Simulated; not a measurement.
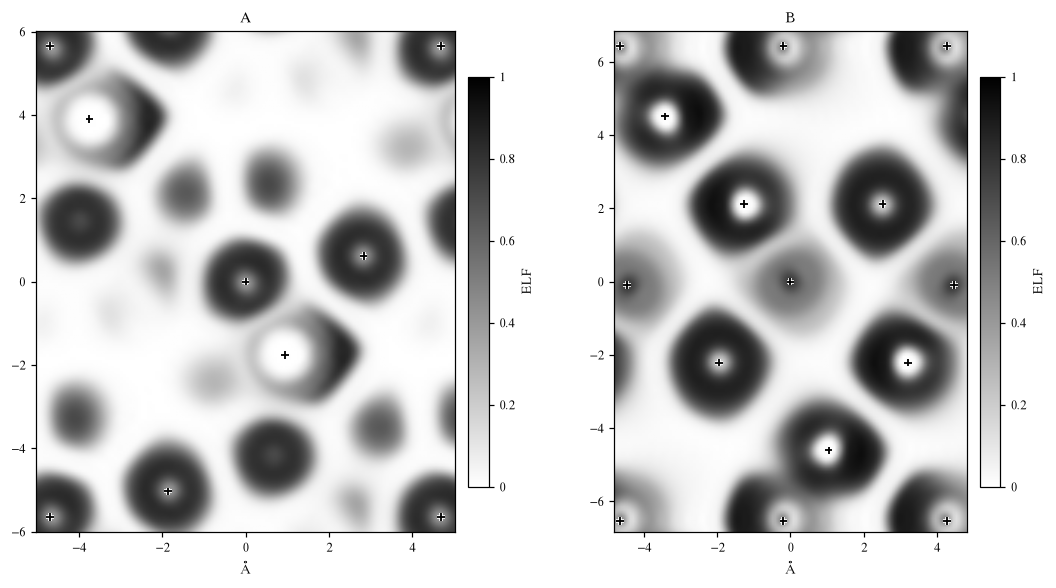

The ELF of 2 systems, each on a plane through atoms (crosses mark nuclei in the plane).

Method: DFT, r2SCAN+rVV10, plane waves, PAW.

System 1: Hg$_{3}$AsS$_{4}$Cl, the (110) plane of the conventional cell. Space group P6₃mc; a cell that goes back to a database of computed crystals (as listed there, or changed since), not necessarily the ambient phase; started from the database structure prototype, which need not be the ambient phase.

```cif
data_structure
_symmetry_space_group_name_H-M 'P 1'
_symmetry_Int_Tables_number 1
_cell_length_a 7.4852
_cell_length_b 7.4852
_cell_length_c 8.9362
_cell_angle_alpha 90.000
_cell_angle_beta 90.000
_cell_angle_gamma 120.000
_cell_volume 433.60
loop_
_atom_site_label
_atom_site_type_symbol
_atom_site_fract_x
_atom_site_fract_y
_atom_site_fract_z
_atom_site_occupancy
Hg1 Hg 0.49624 0.99248 0.24647 1
Hg2 Hg 0.50376 0.00752 0.74647 1
Hg3 Hg 0.99248 0.49624 0.74647 1
Hg4 Hg 0.50376 0.49624 0.74647 1
Hg5 Hg 0.49624 0.50376 0.24647 1
Hg6 Hg 0.00752 0.50376 0.24647 1
As1 As 0.00000 0.00000 0.22500 1
As2 As 0.00000 0.00000 0.72500 1
S1 S 0.33333 0.66667 0.10509 1
S2 S 0.70372 0.85186 0.86321 1
S3 S 0.85186 0.14814 0.36321 1
S4 S 0.14814 0.29628 0.86321 1
S5 S 0.29628 0.14814 0.36321 1
S6 S 0.66667 0.33333 0.60509 1
S7 S 0.14814 0.85186 0.86321 1
S8 S 0.85186 0.70372 0.36321 1
Cl1 Cl 0.66667 0.33333 0.02817 1
Cl2 Cl 0.33333 0.66667 0.52817 1
```

System 2: KSb$_{4}$F$_{13}$, the (101̄) plane of the conventional cell. Space group I-4; a cell that goes back to a database of computed crystals (as listed there, or changed since), not necessarily the ambient phase; started from the database structure prototype, which need not be the ambient phase.

```xyz
36
Lattice="9.3737 0.0000 0.0000 0.0000 -9.3737 0.0000 0.0000 0.0000 -6.3238" Properties=species:S:1:pos:R:3 pbc="T T T"
K     0.0000    0.0000   -3.1619
K     4.6869   -4.6869    0.0000
Sb    4.9459   -7.4775   -3.1750
Sb    0.2590   -2.7906   -0.0131
Sb    2.7906   -9.1147   -6.3107
Sb    7.4775   -4.4279   -3.1488
Sb    1.8962   -4.9459   -3.1488
Sb    6.5831   -0.2590   -6.3107
Sb    4.4279   -1.8962   -3.1750
Sb    9.1147   -6.5831   -0.0131
F     2.1504   -0.9114   -4.8779
F     6.8373   -5.5983   -1.7160
F     0.9114   -7.2233   -1.4459
F     5.5983   -2.5364   -4.6078
F     3.7755   -6.8373   -4.6078
F     8.4623   -2.1504   -1.4459
F     7.2233   -8.4623   -4.8779
F     2.5364   -3.7755   -1.7160
F     3.3021   -4.0062   -4.2002
F     7.9889   -8.6931   -1.0383
F     0.0000   -4.6869   -1.5810
F     4.6869    0.0000   -4.7429
F     0.7767   -3.4267   -3.7732
F     5.4636   -8.1135   -0.6113
F     3.4267   -8.5970   -2.5506
F     8.1135   -3.9102   -5.7125
F     1.2602   -5.4636   -5.7125
F     5.9471   -0.7767   -2.5506
F     8.5970   -5.9471   -3.7732
F     3.9102   -1.2602   -0.6113
F     6.0716   -5.3675   -4.2002
F     1.3848   -0.6806   -1.0383
F     0.6806   -7.9889   -5.2855
F     5.3675   -3.3021   -2.1236
F     4.0062   -6.0716   -2.1236
F     8.6931   -1.3848   -5.2855
```

**Which map belongs to which system?**

Panel A is system 2, KSb$_{4}$F$_{13}$: the plane holds Sb and F. Panel B is system 1, Hg$_{3}$AsS$_{4}$Cl: the plane holds Hg, As, S and Cl. As–S (2.28 Å): the ELF peaks at about 0.85 between the atoms, as expected for a shared electron pair.

Of two timed runs behind this (r2SCAN+rVV10 relaxation; inputs of 18 atoms), the shorter took 34 s of wall time and the longer 49 s, on one NVIDIA H100 GPU, with 4 threads of AMD EPYC 7R13 (Zen 3). The hosts were shared with other jobs. The program was a development build.
